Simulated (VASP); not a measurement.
BaTiO₃ (space group P4mm, No. 99): the geometry relaxed with VASP Kohn-Sham DFT of a periodic cell, PBE with D3(BJ), VASP PAW PBE potentials, recommended (VASP).

```cif
data_structure
_symmetry_space_group_name_H-M 'P 1'
_symmetry_Int_Tables_number 1
_cell_length_a 3.9848
_cell_length_b 3.9848
_cell_length_c 4.1114
_cell_angle_alpha 90.000
_cell_angle_beta 90.000
_cell_angle_gamma 90.000
_cell_volume 65.28
loop_
_atom_site_label
_atom_site_type_symbol
_atom_site_fract_x
_atom_site_fract_y
_atom_site_fract_z
_atom_site_occupancy
Ba1 Ba 0.50000 0.50000 0.99696 1
Ti1 Ti 0.00000 0.00000 0.47881 1
O1 O 0.50000 0.00000 0.51755 1
O2 O 0.00000 0.50000 0.51755 1
O3 O 0.00000 0.00000 0.03213 1
```

Describe how the polyhedra about Ti are linked (bonds: O–Ti below 2.6 Å).

Ti: TiO6 octahedron, sharing corners with six neighbours.

They form a three-dimensional framework of corner-sharing octahedra.

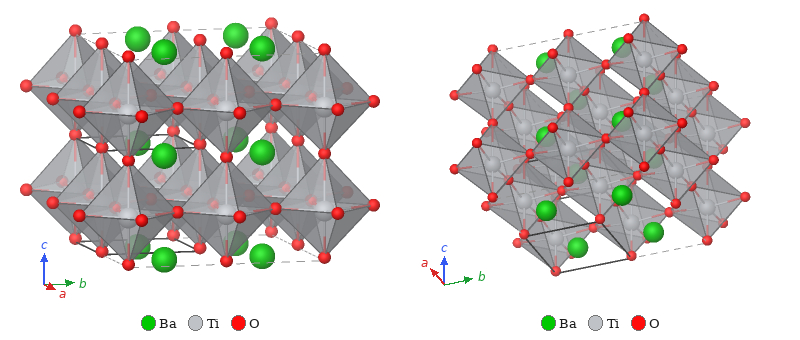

Polyhedra are drawn about Ti (bonds: O–Ti below 2.6 Å); other atoms are plain spheres. Two views of the same piece.

Timing: the PBE+D3(BJ) cell relaxation behind this (5 atoms in its input) took 2.6 min of wall time on 2 MPI ranks of Intel Xeon Platinum 8488C (Sapphire Rapids). Launch command: `mpirun -np 2 vasp_std > vasp.out`. The host was shared, so the time is rough.
